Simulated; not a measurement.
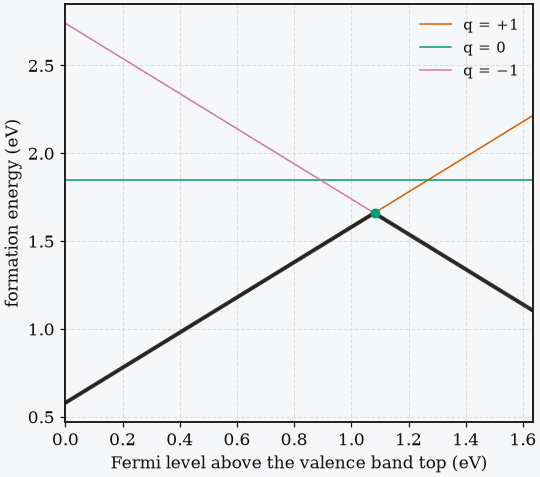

The picture above shows the formation energy of each charge state against the Fermi level for interstitial (added H) in WS₂. The thick line follows the lowest charge state; the axis spans the host's computed gap.

Cell as given: a = 7.698 Å, b = 7.698 Å, c = 7.698 Å, α = 23.90°, β = 23.90°, γ = 23.90°; 3 atoms.

Method: charge states of a point defect in a periodic supercell, each relaxed, energies over the elements' standard states with the Fermi level at the host's valence band top, point-charge and potential alignment terms added, no band filling term, levels over that top; plane waves with PAW datasets; energies extrapolated to zero smearing. Level: PBE, allowed.

- host atoms in supercell: 15
- wave cutoff: 420 eV
- k mesh: 4×3×4
- occupations: Gaussian
- smearing width: 0.01 eV
- k shift: (0, 0, 0) (mesh steps)
- start displacement: 0 Å
- defect kind: interstitial
- added element: H
- defect place: (0.8125, 0.8438, 0.8438) (fraction of the host cell vector)
- host gap: 1.635 eV
- static dielectric xx yy zz: (11.59, 11.59, 3.21)

Where do the charge transition levels lie?

Answer. The stable charge changes at 1.08 eV (+1/−1) above the valence band top.

Which charge is stable in p-type, intrinsic and n-type conditions?

Answer. The lowest state is +1 at the valence band top, +1 at mid-gap and −1 at the conduction band bottom, 1.64 eV higher.

Keep in mind: a crossing between the sampled k points may be missed; charged cell in a neutralising background; coarse k mesh; odd k mesh can miss points on the zone edge; potential alignment in doubt; small supercell; symmetry that the supercell leaves at the site kept; weakly bound, no dispersion correction.

The computed values:

```
charge  formation energy with the Fermi level at the valence band top (eV)
    +1                                                                0.58
     0                                                                1.85
    -1                                                                2.74
```

Wall-clock times: PBE single point (15 atoms), 13 s on 4 threads of Arm Neoverse V2; PBE relaxation (3 runs, 16 atoms), 94 s to 18 min each on 4 threads of Arm Neoverse V1. Launch command of the longest: `dft run input.yaml --threads 4 --pin off --max-ram 10240MiB --backend cpu --events-out ev --progress --plain --runs-dir out`. This isn't a like-for-like benchmark. The machines were shared, and the program was a development build.
